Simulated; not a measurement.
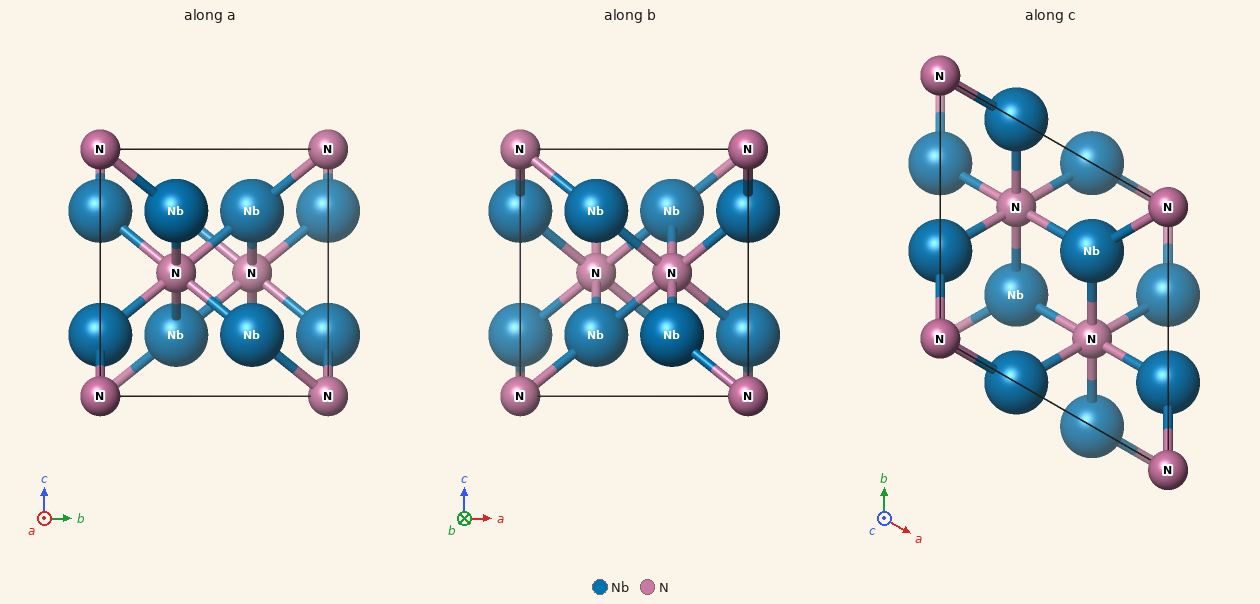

Shown here is a ball-and-stick view of the crystal, taken along the a axis, along the b axis and along the c axis. The wireframe shows the conventional unit cell.

The box has a = 5.32 Å, b = 5.32 Å, c = 4.99 Å, α = 90.00°, β = 90.00°, γ = 120.00°.

Bonds are drawn for N–Nb up to 2.73 Å (cut-off distances).

The composition is Nb$_{2}$N.

> Give the space group.

P-31m (No. 162), with Nb on 6k, N on 2d and N on 1a.

> What are the neighbours of N?

Each N has six Nb in an octahedral arrangement at about 2.2 Å.

> In how many dimensions do the bonds extend?

The bonds build a three-dimensional framework.

The initial geometry was a structure listed in the Materials Project. Earlier steps of the study, as a rule a relaxation of our own, may have changed the cell and positions, so they can lie some per cent off the listed ones. It went into a calculation with the program.

Cost: the PBE single point behind this (9 atoms in its input) took 4.4 min on one thread of Arm Neoverse V2, with a peak memory of 1.4 GiB. The host was shared with other jobs. The program was a development build.
